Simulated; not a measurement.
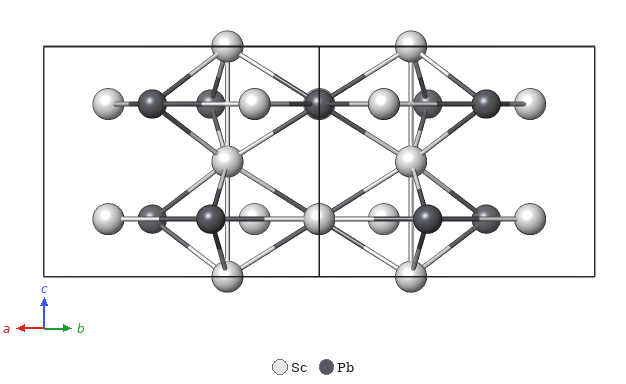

A ball-and-stick rendering, viewed along [110]. Atoms at the boundary of the conventional unit cell (the box) are drawn once for each face, edge or corner they touch.

Lattice: a = 8.562 Å, b = 8.562 Å, c = 6.197 Å, α = 90.00°, β = 90.00°, γ = 120.00°.

The composition is Sc$_{5}$Pb$_{3}$.

**Which atoms are bonded to Pb?**

Seven Sc at about 2.9 to 3.2 Å.

**How far does the bonding extend?**

The bonds build a three-dimensional framework.

Starting structure: a structure as deposited in the Crystallography Open Database. The structure drawn was relaxed with DFT PBE, scalar-relativistic, plane waves, PAW.

Cost: the PBE cell relaxation behind this (16 atoms in its input) took 11 min of wall time on one thread of Arm Neoverse V2, with a peak memory of 1.2 GiB. The host was shared, so the time is rough. The program was a development build.
